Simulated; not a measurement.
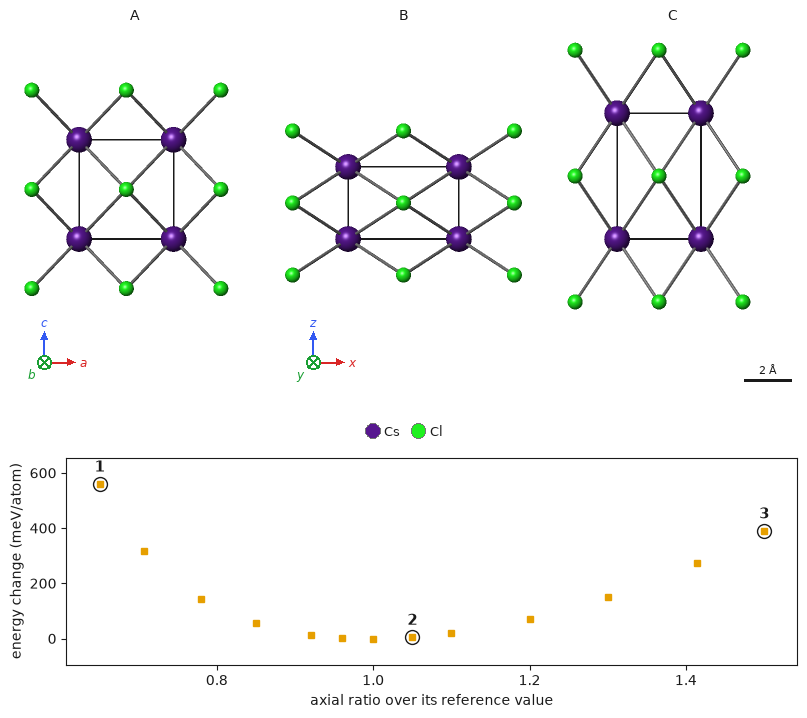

A crystal of CsCl (Pm-3m): the ratio of the cell's length along z to its lengths across, counted as 1 for the reference, is changed at fixed volume (a tetragonal or Bain path), with the atoms kept at their fractional coordinates. x, y and z are the Cartesian axes of the input. The frames are shuffled; the numbered points of the plot belong to them. A ball-and-stick model of the cell of the calculation, seen along the b axis.

Theory: DFT PBEsol, scalar-relativistic, plane waves, PAW. (plane-wave cutoff 420 eV; k-point mesh 6 × 6 × 6; occupations gaussian; smearing width 0.05 eV; no spin polarisation). Energies (free energies at the smearing named) are counted from the cell as listed in its source, which wasn't relaxed.

Question: Match the frames to the points.

Answer: Point 1 is frame B (the relative ratio 0.65, 560 meV/atom); 2 is frame A (the relative ratio 1.05, 5 meV/atom); 3 is frame C (the relative ratio 1.50, 390 meV/atom). Of the computed points the lowest is at the relative ratio 1.00, 0 meV/atom. The unrelaxed reference is under a pressure of −0.7 GPa. The distortion takes the space group from Pm-3m to P4/mmm. At the relative ratio 1.50 the cell of the drawing goes a 4.123 → 3.602 Å, b 4.123 → 3.602 Å, c 4.123 → 5.403 Å.

Time and hardware: 13 of the runs behind this (PBEsol single point; inputs of 2 atoms) took 1.2 to 2 s of wall time each (median 1.9 s), on one thread (processor not recorded). The program was a development build.
